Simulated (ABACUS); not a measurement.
# A series of single points on I

System: I (1 atom in the cell).
Method: Kohn-Sham DFT of a periodic cell, PBE, PseudoDojo NC SR 0.4.1 PBE standard, no spin polarisation (ABACUS 3.10.1).

The 7 runs differ only in the geometry, by an even scaling of the cell at fixed fractional positions. The structure derives from a Materials Project entry.

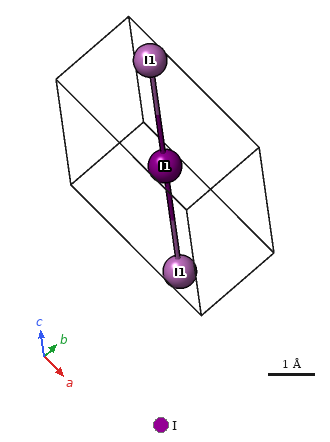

Figure 1. The structure of run 4 (ball-and-stick view of the cell of the calculation, seen slightly off an axis; neighbours outside the cell are drawn fainter; atoms are numbered from 1 in the order of the input).

**The input of run 4**
```
INPUT_PARAMETERS
suffix              I
calculation         scf
basis_type          lcao
pseudo_dir          ./
orbital_dir         ./
symmetry            1
dft_functional      pbe
ecutwfc             100
pseudo_rcut         10
nspin               1
nbands              8
ks_solver           genelpa
smearing_method     fd
smearing_sigma      0.00367493
scf_thr             1e-07
scf_nmax            100
mixing_type         broyden
mixing_beta         0.7
cal_force           1
cal_stress          1
out_mul             1
out_chg             1
out_pot             2
out_elf             1
```

**File STRU of run 4**
```
ATOMIC_SPECIES
I 126.9045 I.upf

NUMERICAL_ORBITAL
I_confined-atom_8au_2s2p1d.orb

LATTICE_CONSTANT
1.8897261246

LATTICE_VECTORS
2.5383465792 -3.7066249365 0.0000000000
2.5383465792 3.7066249365 0.0000000000
-1.6208748370 0.0000000000 2.3810977968

ATOMIC_POSITIONS
Direct

I
0.0
1
0.5000000000 0.5000000000 0.5000000000 1 1 1
```

**File KPT of run 4**
```
K_POINTS
0
Gamma
7 7 11 0 0 0
```

Command:
```bash
OMP_NUM_THREADS=1 mpirun -np 4 abacus > log
```

Lattice vectors (Å) and fractional positions of run 4:
```
   2.538347   -3.706625    0.000000
   2.538347    3.706625    0.000000
  -1.620875    0.000000    2.381098
I   0.500000  0.500000  0.500000
```

Run 3 differs from it as follows:
```diff
-out_chg             1
-out_pot             2
-out_elf             1
-2.5383465792 -3.7066249365 0.0000000000
-2.5383465792 3.7066249365 0.0000000000
--1.6208748370 0.0000000000 2.3810977968
+2.5213101828 -3.6817475095 0.0000000000
+2.5213101828 3.6817475095 0.0000000000
+-1.6099961546 0.0000000000 2.3651167932
```

**Results, with one run withheld**

| run | volume per atom (Å³) | free energy per atom, from the lowest run given (meV) | pressure (GPa) |
| --- | --- | --- | --- |
| 1 | 42.118 | 73.02 | 4.02 |
| 2 | 43.014 | 52.63 | 3.29 |
| 3 | 43.910 | ? | ? |
| 4 | 44.806 | 22.90 | 2.08 |
| 5 | 45.702 | 12.72 | 1.57 |
| 6 | 46.598 | 5.19 | 1.13 |
| 7 | 47.494 | 0.00 | 0.74 |

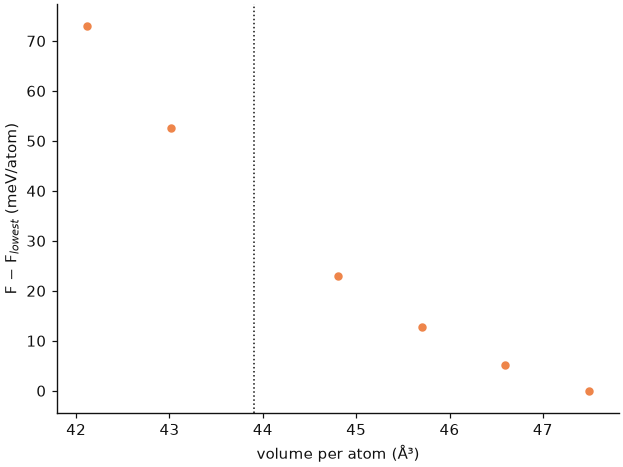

Figure 2. Free energy per atom of the runs given; the dotted line marks run 3.

What should run 3 give?

A cubic polynomial in V^(−2/3) (the Birch–Murnaghan form), fitted to the 6 runs given, misses them by under 0.01 meV per atom. With x = V^(−2/3) − 0.07917 Å⁻², it reads F = 21.811 + 10757 x + 1.1616e+06 x² + 1.225e+07 x³ (meV per atom). At run 3 it gives 36.07 meV per atom, and the run itself gives 36.07. The slope of the fit gives a pressure −dF/dV of 2.65 GPa there, and the run prints 2.65 GPa. The fit has no minimum inside this range.

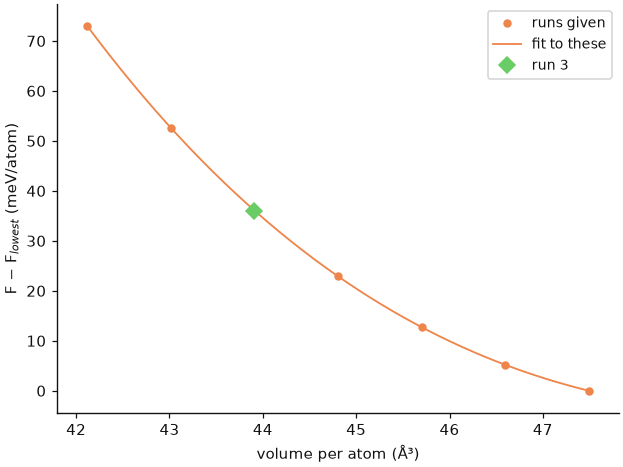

Figure 3. The fit and the withheld run.

**Some lines of the output (run 3)**
```
[...]
 E_Fermi        0.2083568482         2.8348403533
 E_Fermi        0.2042807739         2.7793825165
 E_Fermi        0.2050420515         2.7897402306
 E_Fermi        0.2046874588         2.7849157483
 E_Fermi        0.2046076866         2.7838303917
 E_Fermi        0.2045878303         2.7835602331
 E_Fermi        0.2045906055         2.7835979918
 E_Fermi        0.2045905558         2.7835973165
 E_KS(sigma->0) -25.8523995581       -351.7399409631
 E_Fermi        0.2045905841         2.7835977010
 final etot is -351.74414304 eV
 EFERMI = 2.783597701 eV
 TOTAL-PRESSURE: 26.451047 KBAR
 !FINAL_ETOT_IS -351.7441430388373078 eV
```

Notes: Points of doubt noted for this run: home made orbitals. The cell holds an odd number of electrons but the run has no spin polarisation, so it comes out as a metal.

Wall time of the runs: PBE single point, 4.1 s; PBE equation of state (6 runs), 4.1 to 4.2 s each. They ran on 4 MPI ranks of AMD EPYC 7B13 (Zen 3). The times give a sense of scale, and aren't a controlled comparison. The hosts were shared with other jobs.
